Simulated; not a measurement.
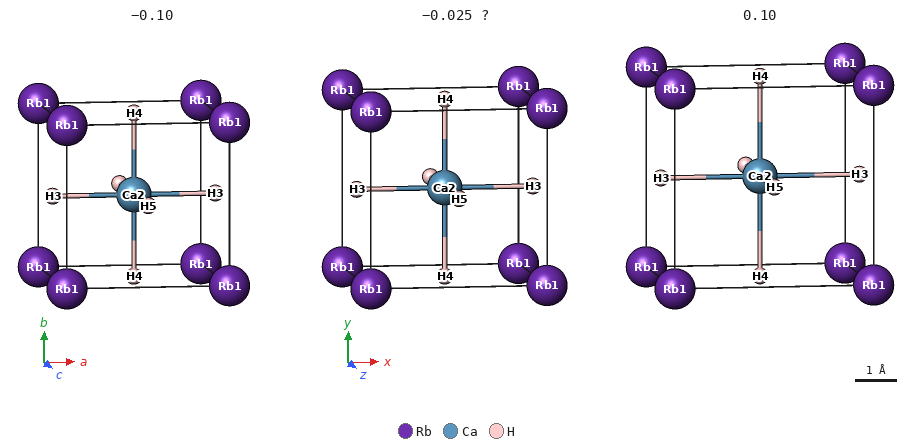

Energy scan for a crystal of RbCaH₃ (Pm-3m), in which the cell is strained equally along x and y, with the atoms kept at their fractional coordinates. x, y and z are the Cartesian axes of the input. The picture is a ball-and-stick view of the cell of the calculation, seen along the c axis, with a slight tilt.

Theory: DFT LDA, scalar-relativistic, plane waves, PAW. Settings: plane-wave cutoff 420 eV; k-point mesh 6 × 6 × 6; occupations gaussian; smearing width 0.05 eV; no spin polarisation. Energies (free energies at the smearing named) are counted from the cell as listed in its source, which wasn't relaxed.

```json
{"strain": "−0.1000", "ΔE (meV/atom)": "30.5"}
{"strain": "−0.0750", "ΔE (meV/atom)": "2.8"}
{"strain": "−0.0500", "ΔE (meV/atom)": "−9.7"}
{"strain": "−0.0250", "ΔE (meV/atom)": "?"}
{"strain": "0.0000", "ΔE (meV/atom)": "0.0"}
{"strain": "0.0250", "ΔE (meV/atom)": "17.8"}
{"strain": "0.0500", "ΔE (meV/atom)": "42.0"}
{"strain": "0.0750", "ΔE (meV/atom)": "71.2"}
{"strain": "0.0875", "ΔE (meV/atom)": "87.3"}
{"strain": "0.1000", "ΔE (meV/atom)": "104.3"}
```

### Fill in the missing row.

A straight line between the two neighbours gives −4.8 meV/atom. A cubic through the four nearest rows (−0.0750, −0.0500, 0.0000, 0.0250) gives, with Lagrange weights, (−0.1667)(2.8) + (0.6667)(−9.7) + (0.6667)(0.0) + (−0.1667)(17.8) = −9.9 meV/atom. The calculation gives −9.8 meV/atom, so the cubic is 0.1 meV/atom too low and the straight line 5.0 meV/atom too high, as the curve bends upwards here.

The whole profile:

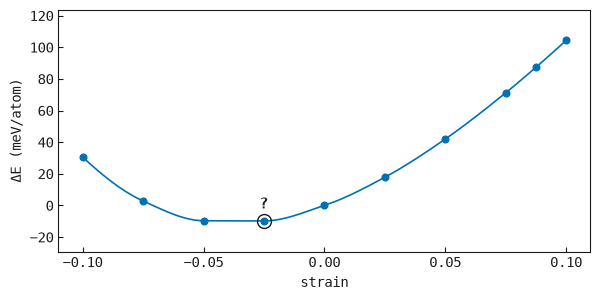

Cost: 10 of the runs behind this (LDA single point; inputs of 5 atoms) took 2.8 to 4 s of wall time each (median 3 s), on one thread of Arm Neoverse N1 (where recorded). Some hosts were shared with other jobs. The program was a development build.
